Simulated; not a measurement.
Geometry relaxation of Ta6H2C7 (part 3 of 3)

Ta6H2C7 (slab, 30 atoms in the cell); DFT PBE+D3(BJ), scalar-relativistic, plane waves, PAW, no spin polarisation; cutoff 420 eV, 4×4×1 k-mesh, Gaussian smearing of 0.1 eV. The structure derives from an entry of the Crystallography Open Database. The input holds or restrains some coordinates. It belongs to a series of runs on one base structure; here: 1 C2H4 a cell, flat, over a hollow Ta-Ta-Ta site.

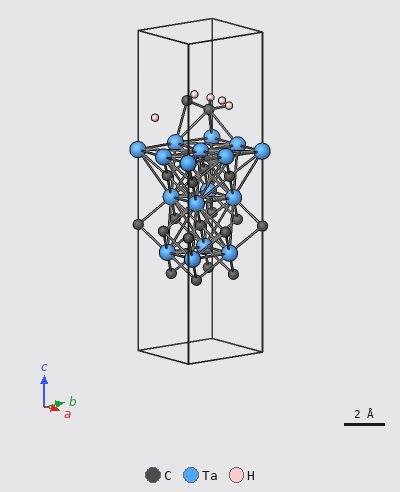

Figure 1. The geometry at step 11 of the log (ball-and-stick view of the cell of the calculation, with the vacuum cut short, seen slightly off an axis).

**Trajectory as extended XYZ, continued**
```
30
Lattice="6.2855 0.0000 0.0000 -3.1428 5.4434 0.0000 0.0000 0.0000 24.4151" Properties=species:S:1:pos:R:3:forces:R:3 step=3 energy=-122767.07720
C     0.0000    1.8145    8.0000    0.0238  -0.0027   2.7489
C    -1.5714    4.5362    8.0000   -0.0074   0.0250   2.6936
C     3.1428    1.8145    8.0000   -0.0088  -0.0005   2.7219
C     1.5714    4.5362    8.0000    0.0154  -0.0032   2.7741
Ta    1.5714    0.9072    9.2830   -0.0297  -0.0078  -3.3642
Ta    0.0000    3.6289    9.2830    0.0233  -0.0260  -3.3587
Ta    4.7141    0.9072    9.2830   -0.0048  -0.0158  -3.3753
Ta    3.1428    3.6289    9.2830   -0.0113   0.0085  -3.3396
C     1.5714    2.7217   10.5661   -0.0484   0.0440   0.8486
C     3.1428    0.0000   10.5661    0.0040   0.0056   0.8755
C    -1.5714    2.7217   10.5661   -0.0143   0.0273   0.8822
C     0.0000    0.0000   10.5661   -0.0462   0.0625   0.9080
Ta    3.1399    1.8200   11.8972    0.0460  -0.0347   0.0501
Ta    1.5655    4.5402   11.8970    0.0004   0.0596   0.0036
Ta   -0.0056    1.8213   11.8954   -0.0459  -0.0353   0.0572
Ta   -1.5713    4.5359   11.8834   -0.0282   0.0207   0.0542
C     3.1493    3.6365   13.2114   -0.1200   0.0761  -0.0482
C     4.7002    0.9288   13.2218   -0.0007  -0.1020  -0.1186
C    -0.0155    3.6362   13.2193    0.0192   0.0103   0.0006
C     1.5670    0.9032   13.2059   -0.0095   0.0462   0.0165
Ta   -1.5660    2.7471   14.4405    0.1607   0.1345   0.0751
Ta   -0.0157    0.0054   14.3757    0.1283  -0.1058   0.0484
Ta    1.5698    2.7259   14.3556   -0.0603   0.0185   0.1480
Ta    3.1374    0.0067   14.3909   -0.1029   0.0494   0.0131
C    -1.5409    4.5225   16.7437   -0.7132   1.3282  -0.4884
C    -0.7694    3.3796   16.8562    1.1615  -1.4420  -0.1410
H    -2.6314    4.4728   16.9367    0.3336   0.0625  -0.1187
H    -1.0896    5.5159   16.9745   -0.1004  -0.4777  -0.3187
H     0.3034    3.4484   17.1466   -0.6359  -0.0201  -0.1902
H    -1.2318    2.3949   17.0545    0.0718   0.2945  -0.0584
30
Lattice="6.2855 0.0000 0.0000 -3.1428 5.4434 0.0000 0.0000 0.0000 24.4151" Properties=species:S:1:pos:R:3:forces:R:3 step=6 energy=-122767.96790
C     0.0000    1.8145    8.0000    0.0187   0.0049   2.7775
C    -1.5714    4.5362    8.0000   -0.0117   0.0391   2.7369
C     3.1428    1.8145    8.0000   -0.0131   0.0178   2.7873
C     1.5714    4.5362    8.0000    0.0396  -0.0011   2.7753
Ta    1.5714    0.9072    9.2830   -0.0226   0.0559  -3.4139
Ta    0.0000    3.6289    9.2830    0.0440  -0.0783  -3.3564
Ta    4.7141    0.9072    9.2830   -0.0032   0.0232  -3.4889
Ta    3.1428    3.6289    9.2830   -0.0608  -0.0582  -3.3818
C     1.5714    2.7217   10.5661   -0.0674   0.0797   0.8413
C     3.1428    0.0000   10.5661   -0.0256   0.0116   0.8614
C    -1.5714    2.7217   10.5661   -0.0575   0.0521   0.9627
C     0.0000    0.0000   10.5661   -0.0666   0.1077   0.9664
Ta    3.1388    1.8160   11.8985    0.0153   0.0854   0.0045
Ta    1.5562    4.5513   11.8929   -0.0481  -0.0488  -0.0100
Ta   -0.0118    1.8187   11.9012   -0.0159   0.0066   0.0250
Ta   -1.5766    4.5435   11.8867    0.0094  -0.0595   0.0356
C     3.1255    3.6447   13.2088   -0.0448  -0.0298  -0.0087
C     4.7106    0.9107   13.1962    0.0209  -0.0234  -0.0210
C    -0.0162    3.6534   13.2255   -0.0129  -0.0233  -0.0166
C     1.5496    0.9195   13.2046   -0.0494   0.0104  -0.0491
Ta   -1.5407    2.7530   14.4456   -0.0417  -0.1537  -0.3756
Ta   -0.0011   -0.0211   14.3833   -0.0149  -0.0093   0.0402
Ta    1.5460    2.7362   14.3827    0.0314   0.0385  -0.0141
Ta    3.1090    0.0578   14.3791    0.0480   0.0312  -0.0218
C    -1.4752    4.4625   16.1870   -0.5887  -0.0707   0.0260
C    -0.7477    3.2024   16.5157   -0.0904  -0.6582   0.2202
H    -2.4686    4.5822   16.7152    0.5554   0.1366  -0.3139
H    -0.8905    5.3885   16.4634    0.3939   0.0114  -0.2306
H     0.2516    3.3289   16.9628   -0.0433   0.0898  -0.1625
H    -1.2872    2.3950   17.0609    0.1031   0.4143  -0.1934
30
Lattice="6.2855 0.0000 0.0000 -3.1428 5.4434 0.0000 0.0000 0.0000 24.4151" Properties=species:S:1:pos:R:3:forces:R:3 step=9 energy=-122768.18342
C     0.0000    1.8145    8.0000    0.0311  -0.0008   2.7544
C    -1.5714    4.5362    8.0000   -0.0134   0.0342   2.7384
C     3.1428    1.8145    8.0000   -0.0245   0.0187   2.7865
C     1.5714    4.5362    8.0000    0.0481  -0.0096   2.7524
Ta    1.5714    0.9072    9.2830   -0.0126   0.0551  -3.4833
Ta    0.0000    3.6289    9.2830    0.0248  -0.0587  -3.3943
Ta    4.7141    0.9072    9.2830   -0.0213   0.0299  -3.5319
Ta    3.1428    3.6289    9.2830   -0.0473  -0.0478  -3.4377
C     1.5714    2.7217   10.5661    0.0035   0.0028   0.6074
C     3.1428    0.0000   10.5661    0.0304  -0.0389   0.6440
C    -1.5714    2.7217   10.5661    0.0029  -0.0120   0.7312
C     0.0000    0.0000   10.5661    0.0150   0.0173   0.7907
Ta    3.1445    1.8126   11.8798    0.0158   0.0286   0.0480
Ta    1.5621    4.5422   11.8796   -0.0077   0.0007   0.0090
Ta   -0.0036    1.8109   11.8828   -0.0071   0.0371   0.0309
Ta   -1.5693    4.5360   11.8728   -0.0016  -0.0357   0.0716
C     3.1336    3.6338   13.1867   -0.0441  -0.0146  -0.0128
C     4.7423    0.8941   13.1648   -0.0325  -0.0319   0.0245
C    -0.0056    3.6303   13.2007    0.0058  -0.0257  -0.0428
C     1.5574    0.9134   13.1768   -0.0066   0.0089  -0.0108
Ta   -1.5439    2.7160   14.3998    0.0822   0.0795  -0.0857
Ta    0.0350   -0.0384   14.3700   -0.0378   0.0085  -0.0032
Ta    1.5669    2.7294   14.3560    0.0812  -0.0075  -0.0428
Ta    3.1307    0.0394   14.3243    0.0603  -0.0399   0.0226
C    -1.3474    4.4699   16.0465   -0.1469  -0.0667   0.0899
C    -0.8315    3.1299   16.4890   -0.1261   0.0341   0.0437
H    -2.2263    4.8594   16.6205    0.0715  -0.0277  -0.0772
H    -0.5037    5.2424   16.2624    0.0250  -0.0053   0.0829
H     0.1992    3.1734   16.8774   -0.0160  -0.0049  -0.0432
H    -1.4680    2.5166   17.1427    0.0479   0.0721  -0.0596
30
Lattice="6.2855 0.0000 0.0000 -3.1428 5.4434 0.0000 0.0000 0.0000 24.4151" Properties=species:S:1:pos:R:3:forces:R:3 step=11 energy=-122768.23462
C     0.0000    1.8145    8.0000    0.0400  -0.0002   2.7421
C    -1.5714    4.5362    8.0000   -0.0043   0.0263   2.7112
C     3.1428    1.8145    8.0000   -0.0311   0.0189   2.7614
C     1.5714    4.5362    8.0000    0.0376  -0.0140   2.7240
Ta    1.5714    0.9072    9.2830   -0.0304   0.0669  -3.4269
Ta    0.0000    3.6289    9.2830    0.0086  -0.0544  -3.3676
Ta    4.7141    0.9072    9.2830   -0.0058   0.0419  -3.4733
Ta    3.1428    3.6289    9.2830   -0.0252  -0.0326  -3.3702
C     1.5714    2.7217   10.5661    0.0088  -0.0327   0.5624
C     3.1428    0.0000   10.5661    0.0231  -0.0124   0.6183
C    -1.5714    2.7217   10.5661    0.0178  -0.0265   0.6837
C     0.0000    0.0000   10.5661    0.0463   0.0183   0.7503
Ta    3.1465    1.8102   11.8805    0.0389  -0.0034   0.0297
Ta    1.5627    4.5433   11.8803    0.0088  -0.0379  -0.0017
Ta   -0.0033    1.8107   11.8833   -0.0107   0.0004   0.0151
Ta   -1.5655    4.5351   11.8749   -0.0260   0.0104  -0.0023
C     3.1389    3.6340   13.1766    0.0204  -0.0668  -0.0277
C     4.7376    0.8963   13.1696   -0.0149   0.0186   0.0163
C    -0.0007    3.6245   13.1930   -0.0024  -0.0041  -0.0734
C     1.5635    0.9094   13.1741    0.0122   0.0134  -0.0005
Ta   -1.5473    2.7288   14.4011    0.1543   0.0033   0.0245
Ta    0.0359   -0.0366   14.3658    0.0191   0.0081   0.0468
Ta    1.5874    2.7313   14.3344   -0.0112   0.0191   0.0390
Ta    3.1325    0.0193   14.3300    0.0573  -0.0536   0.0355
C    -1.4229    4.5008   16.0214    0.0834  -0.1879   0.0100
C    -1.0699    3.1470   16.5691   -0.1447   0.2384   0.0615
H    -2.3223    4.9852   16.4953   -0.0923   0.0043   0.0558
H    -0.5272    5.2154   16.2715   -0.0828  -0.0638   0.0432
H    -0.0581    3.1084   17.0019   -0.1597  -0.0226  -0.0865
H    -1.8053    2.6370   17.2077    0.0647   0.1244  -0.0993
30
Lattice="6.2855 0.0000 0.0000 -3.1428 5.4434 0.0000 0.0000 0.0000 24.4151" Properties=species:S:1:pos:R:3:forces:R:3 step=13 energy=-122768.31347
C     0.0000    1.8145    8.0000    0.0429   0.0090   2.7398
C    -1.5714    4.5362    8.0000    0.0037   0.0112   2.6890
C     3.1428    1.8145    8.0000   -0.0353   0.0130   2.7459
C     1.5714    4.5362    8.0000    0.0204  -0.0106   2.7170
Ta    1.5714    0.9072    9.2830   -0.0201   0.0916  -3.4037
Ta    0.0000    3.6289    9.2830    0.0056  -0.0536  -3.3494
Ta    4.7141    0.9072    9.2830    0.0040   0.0311  -3.4149
Ta    3.1428    3.6289    9.2830   -0.0258  -0.0284  -3.3276
C     1.5714    2.7217   10.5661    0.0437  -0.0698   0.5757
C     3.1428    0.0000   10.5661    0.0422   0.0053   0.6495
C    -1.5714    2.7217   10.5661    0.0460  -0.0544   0.6755
C     0.0000    0.0000   10.5661    0.0498   0.0054   0.7121
Ta    3.1522    1.8070   11.8848    0.0279  -0.0050   0.0008
Ta    1.5669    4.5397   11.8855    0.0632  -0.0103  -0.0187
Ta    0.0006    1.8061   11.8865   -0.0314  -0.0088  -0.0106
Ta   -1.5647    4.5358   11.8715   -0.0322   0.0123   0.0430
C     3.1504    3.6282   13.1739    0.0339  -0.0430  -0.0154
C     4.7339    0.9042   13.1777   -0.0458  -0.0344  -0.0129
C     0.0003    3.6200   13.1802    0.0830   0.0481  -0.0312
C     1.5766    0.9025   13.1791   -0.0206   0.0496  -0.0022
Ta   -1.5434    2.7415   14.4121   -0.0085  -0.0220   0.0454
Ta    0.0369   -0.0313   14.3659    0.0045   0.0044  -0.0634
Ta    1.5932    2.7333   14.3257   -0.0546   0.0233   0.0915
Ta    3.1419   -0.0045   14.3432   -0.0392  -0.0017   0.0063
C    -1.5167    4.5405   15.9949    0.1445  -0.1891   0.0895
C    -1.3301    3.2075   16.6325   -0.1309   0.1165  -0.0699
H    -2.4406    5.0919   16.3894   -0.0463   0.0221   0.0365
H    -0.5980    5.2010   16.2921   -0.0608   0.0071  -0.0035
H    -0.3571    3.0673   17.1154   -0.1010  -0.0030  -0.0361
H    -2.1607    2.8062   17.2232    0.0384   0.0841  -0.0589
30
Lattice="6.2855 0.0000 0.0000 -3.1428 5.4434 0.0000 0.0000 0.0000 24.4151" Properties=species:S:1:pos:R:3:forces:R:3 step=16 energy=-122768.34410
C     0.0000    1.8145    8.0000    0.0401   0.0121   2.7385
C    -1.5714    4.5362    8.0000    0.0002   0.0095   2.6875
C     3.1428    1.8145    8.0000   -0.0399   0.0121   2.7395
C     1.5714    4.5362    8.0000    0.0010  -0.0068   2.7143
Ta    1.5714    0.9072    9.2830   -0.0004   0.0912  -3.3942
Ta    0.0000    3.6289    9.2830    0.0077  -0.0393  -3.3336
Ta    4.7141    0.9072    9.2830   -0.0006   0.0255  -3.4132
Ta    3.1428    3.6289    9.2830   -0.0085  -0.0384  -3.3316
C     1.5714    2.7217   10.5661    0.0023  -0.0700   0.5726
C     3.1428    0.0000   10.5661   -0.0060   0.0180   0.6763
C    -1.5714    2.7217   10.5661    0.0017  -0.0313   0.6732
C     0.0000    0.0000   10.5661    0.0109   0.0178   0.6786
Ta    3.1493    1.8075   11.8858   -0.0067  -0.0026  -0.0072
Ta    1.5712    4.5395   11.8843    0.0005  -0.0014  -0.0012
Ta   -0.0061    1.8074   11.8855    0.0088  -0.0008  -0.0013
Ta   -1.5711    4.5384   11.8738   -0.0003   0.0041   0.0036
C     3.1453    3.6254   13.1745    0.0056  -0.0037   0.0003
C     4.7152    0.9055   13.1766    0.0002  -0.0019   0.0029
C    -0.0020    3.6252   13.1747    0.0023  -0.0017  -0.0005
C     1.5715    0.9100   13.1793   -0.0011  -0.0002   0.0070
Ta   -1.5693    2.7453   14.4141   -0.0048  -0.0021  -0.0062
Ta    0.0206   -0.0164   14.3531    0.0016   0.0054   0.0016
Ta    1.5727    2.7401   14.3298   -0.0037  -0.0066  -0.0053
Ta    3.1237   -0.0144   14.3518    0.0011   0.0012   0.0023
C    -1.5674    4.5528   15.9876    0.0018   0.0130   0.0333
C    -1.5555    3.2258   16.6398   -0.0003   0.0048  -0.0123
H    -2.4921    5.1607   16.3344   -0.0045   0.0004  -0.0149
H    -0.6446    5.1699   16.3281    0.0002  -0.0030  -0.0145
H    -0.6395    2.9663   17.1746   -0.0005  -0.0030   0.0024
H    -2.4609    2.9510   17.1844   -0.0090  -0.0022   0.0021
```

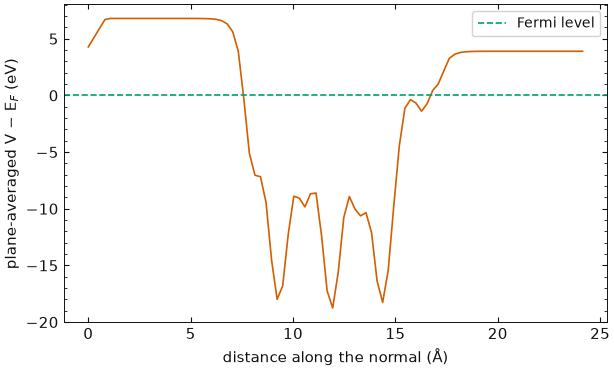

Figure 2. Plane average of the electrostatic potential energy of an electron across the cell, from the Fermi level. The vacuum level lies 3.89 eV above the Fermi level on the upper side and 6.79 eV on the lower.

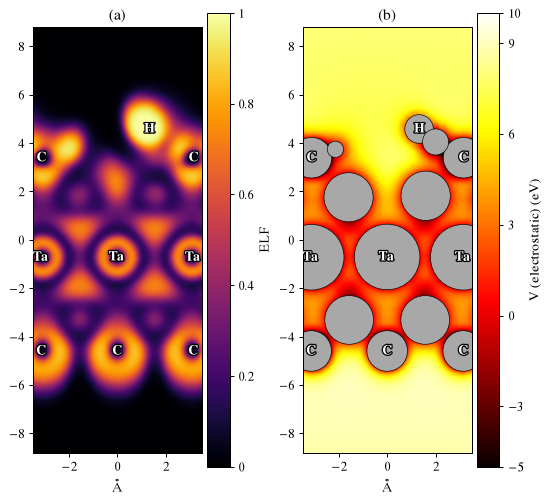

Figure 3. (a) ELF; (b) electrostatic potential (local pseudopotential plus Hartree) felt by an electron on the (100) plane of the calculation cell, a cut from vacuum to vacuum. Grey discs, where drawn, cover atomic cores. The strong features right at Ta lie inside the PAW spheres (semicore, d or f shells) and say nothing about bonding. The plotted fields are those of the smooth pseudo-waves, so they aren't physical inside the PAW spheres.

The run was set up as follows.

**Input**
```yaml
crystal:
  lattice:
    - [6.2855222138, 0.0, 0.0]
    - [-3.1427611069, 5.4434219132, 0.0]
    - [0.0, 0.0, 24.4151342461]
  atoms:
    - { symbol: C, position: [0.1666666667, 0.3333333333, 0.3276656159] }
    - { symbol: C, position: [0.1666666667, 0.8333333333, 0.3276656159] }
    - { symbol: C, position: [0.6666666667, 0.3333333333, 0.3276656159] }
    - { symbol: C, position: [0.6666666667, 0.8333333333, 0.3276656159] }
    - { symbol: Ta, position: [0.3333333333, 0.1666666667, 0.3802160887] }
    - { symbol: Ta, position: [0.3333333333, 0.6666666667, 0.3802160887] }
    - { symbol: Ta, position: [0.8333333333, 0.1666666667, 0.3802160887] }
    - { symbol: Ta, position: [0.8333333333, 0.6666666667, 0.3802160887] }
    - { symbol: C, position: [0.5, 0.5, 0.4327665616] }
    - { symbol: C, position: [0.5, 0.0, 0.4327665616] }
    - { symbol: C, position: [0.0, 0.5, 0.4327665616] }
    - { symbol: C, position: [0.0, 0.0, 0.4327665616] }
    - { symbol: Ta, position: [0.6666666667, 0.3333333333, 0.486697262] }
    - { symbol: Ta, position: [0.6666666667, 0.8333333333, 0.486697262] }
    - { symbol: Ta, position: [0.1666666667, 0.3333333333, 0.486697262] }
    - { symbol: Ta, position: [0.1666666667, 0.8333333333, 0.486697262] }
    - { symbol: C, position: [0.8333333333, 0.6666666667, 0.5404136829] }
    - { symbol: C, position: [0.8333333333, 0.1666666667, 0.5404136829] }
    - { symbol: C, position: [0.3333333333, 0.6666666667, 0.5404136829] }
    - { symbol: C, position: [0.3333333333, 0.1666666667, 0.5404136829] }
    - { symbol: Ta, position: [0.0, 0.5, 0.5877870891] }
    - { symbol: Ta, position: [0.0, 0.0, 0.5877870891] }
    - { symbol: Ta, position: [0.5, 0.5, 0.5877870891] }
    - { symbol: Ta, position: [0.5, 0.0, 0.5877870891] }
    - { symbol: C, position: [0.1666666667, 0.8333333333, 0.7016508907] }
    - { symbol: C, position: [0.187929905, 0.633010356, 0.7016508907] }
    - { symbol: H, position: [-0.0136436397, 0.8168414328, 0.7016508907] }
    - { symbol: H, position: [0.3295052913, 1.0143429274, 0.7016508907] }
    - { symbol: H, position: [0.3682147085, 0.6494937985, 0.7016508907] }
    - { symbol: H, position: [0.0250760502, 0.4519842505, 0.7016508907] }
basis:
  ecutwfc: 420
kpoints:
  mp_grid: { grid: [4, 4, 1] }
hamiltonian:
  xc: pbe
  dispersion: d3bj
scf:
  occupations: { method: gaussian, width: 0.1 }
output:
  forces: true
  eigenvalues: true
  write_density: true
  write_potential: true
  elf: true
  volumetric_format: npy
relax:
  adjacent_minimum: "off"
  f_tol: 0.04
  max_steps: 100
  constraints: [{ sites: [0, 1, 2, 3, 4, 5, 6, 7, 8, 9, 10, 11] }]
efield:
  axis: 3
  dipole_correction: true
  ramp_width: 0.04
```

Launched with:
```bash
dft run input.yaml --threads 4 --pin off --max-ram 10240MiB --backend cpu --events-out ev --progress --plain --runs-dir out
```

**Summary**

```csv
quantity,value
outcome,converged under the restraints of the input
electrons treated,216
free energy,−122768.3441 eV
"work function, top face",3.89 eV
"work function, bottom face",6.79 eV
Fermi energy,2.991 eV
gap on the k-point mesh,none (metallic)
final volume,835.36 Å³
work function (upper face),3.89 eV
"largest force (length of the vector) at the end, held atoms and coordinates included",3.413 eV/Å
hardware,"4 threads of Arm Neoverse V1, 24 GiB of memory available, shared host"
wall time,13 min (CPU time 50 min)
peak memory,2.7 GiB
```

**Notes**

Warnings of the run: the exchange-correlation potential is rough where the density is thin. Spin–orbit coupling is left out, which matters for Ta.
